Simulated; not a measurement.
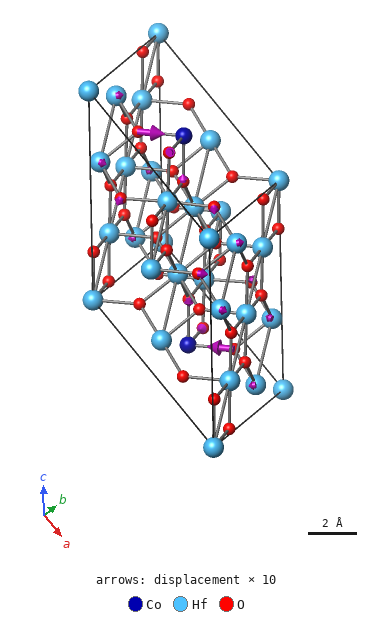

This is a relaxation of a defect cell of composition Hf$_{15}$CoO$_{32}$. The starting structure is drawn; purple arrows show the displacements, 10 times their true length.

A ball-and-stick model of the cell of the calculation, seen slightly off an axis.

Case: Co on a Hf site (a), charge +0, atoms relaxed at the host's cell, started again with a moment of 1 muB.

Theory: DFT PBEsol, scalar-relativistic, plane waves, PAW. Set-up: plane-wave cutoff 420 eV; k-point mesh 2 × 2 × 2; occupations gaussian; smearing width 0.01 eV; mesh shifted by (0.5, 0.5, 0.5); collinear spin; atoms relaxed in a fixed cell; force threshold 0.025 eV/Å; at most 45 steps.

**What happened in the run?**

After 4 geometry steps the energy has fallen by 0.251 eV per cell of the calculation. Largest force component: 0.94 eV/Å at the start, 0.012 eV/Å at the end. The largest moves, 0.12 Å, are those of O atoms. By element the largest moves are O 0.12 Å, Hf 0.03 Å. Co stays in place. The cell stays as it was. Among the contacts that change: Co–O 2.042 → 1.920 Å, Hf–O 2.077 → 2.144 Å, Hf–O 2.097 → 2.142 Å, Co–O 1.993 → 1.958 Å. Among the angles between lasting bonds that change: Hf–O–Hf 100.1° → 96.7°, Hf–O–Hf 127.2° → 124.7°, Hf–O–Hf 132.0° → 134.4°.

Time and hardware: the PBEsol relaxation behind this (48 atoms in its input) took 4.1 min (wall time) on 4 threads of AMD EPYC 7B13 (Zen 3), with a peak memory of 3.9 GiB. Launch command: `dft run input.yaml --threads 4 --pin off --max-ram 10240MiB --backend cpu --events-out ev --progress --plain --runs-dir out`. The machine was shared with other jobs. The program was a development build.
